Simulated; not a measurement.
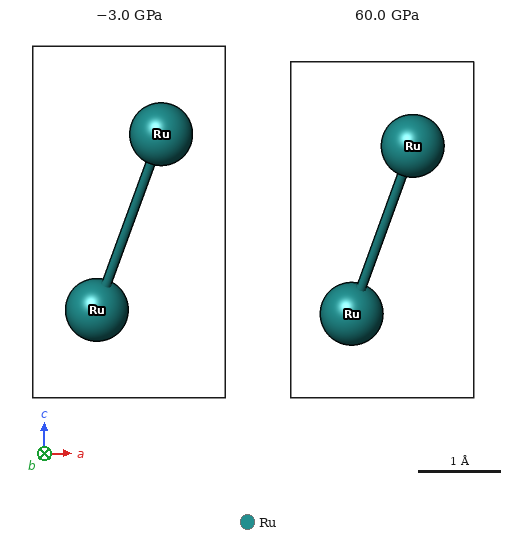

Solid Ru (set up in P6_3/mmc), relaxed (cell and atoms) at several target pressures. The picture shows the first and the last member. A ball-and-stick model of the cell of the calculation, seen along the b axis.

Computed with an electronic-structure code: DFT PBE, scalar-relativistic, plane waves, PAW. (plane-wave cutoff 420 eV; k-point mesh 18 × 18 × 10; occupations gaussian; smearing width 0.1 eV; no spin polarisation; cell and atoms relaxed; force threshold 0.008 eV/Å)

```json
{"pressure (GPa)": "−3.0", "volume (Å³/atom)": "13.901", "a (Å)": "2.730", "c (Å)": "4.309"}
{"pressure (GPa)": "0.0", "volume (Å³/atom)": "13.765", "a (Å)": "2.720", "c (Å)": "4.297"}
{"pressure (GPa)": "3.0", "volume (Å³/atom)": "?", "a (Å)": "?", "c (Å)": "?"}
{"pressure (GPa)": "8.0", "volume (Å³/atom)": "13.436", "a (Å)": "2.697", "c (Å)": "4.265"}
{"pressure (GPa)": "15.0", "volume (Å³/atom)": "13.181", "a (Å)": "2.679", "c (Å)": "4.241"}
{"pressure (GPa)": "30.0", "volume (Å³/atom)": "12.714", "a (Å)": "2.646", "c (Å)": "4.194"}
{"pressure (GPa)": "60.0", "volume (Å³/atom)": "11.989", "a (Å)": "2.593", "c (Å)": "4.118"}
```

**Fill in the missing row.**

Murnaghan's form V = V₀(1 + B′P/B₀)^(−1/B′), with V₀ = 13.765 Å³ from the row at zero pressure, fits the other rows with B₀ = 314 GPa and B′ = 4.48 (largest miss 0.001 Å³). At 3.0 GPa it gives 13.765 × (1 + 4.48 × 3.0/314)^(−1/4.48) = 13.637 Å³ per atom. The calculation gives 13.637 Å³/atom (a = 2.711 Å, c = 4.285 Å). The estimate is right to the digits shown. From the first member to the last: Ru–Ru 2.730 → 2.593 Å, Ru–Ru 2.669 → 2.546 Å.

The whole series:

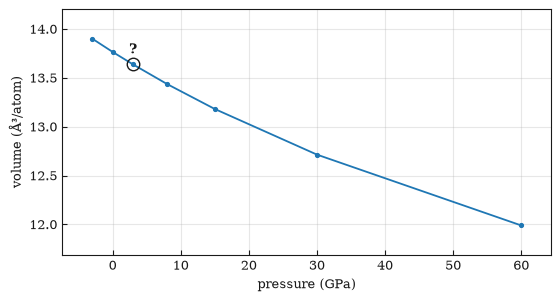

Run times: 7 of the runs behind this (inputs of 2 atoms) took 18 to 29 s of wall time each (median 22 s), on one thread of Intel Xeon Platinum 8488C (Sapphire Rapids). Of these: PBE cell relaxation, 29 s. Launch command: `dft run input.yaml --threads 1 --pin off --max-ram 2560MiB --backend cpu --events-out ev --progress --plain --runs-dir out`. The hosts were shared, so the times are rough. The program was a development build.
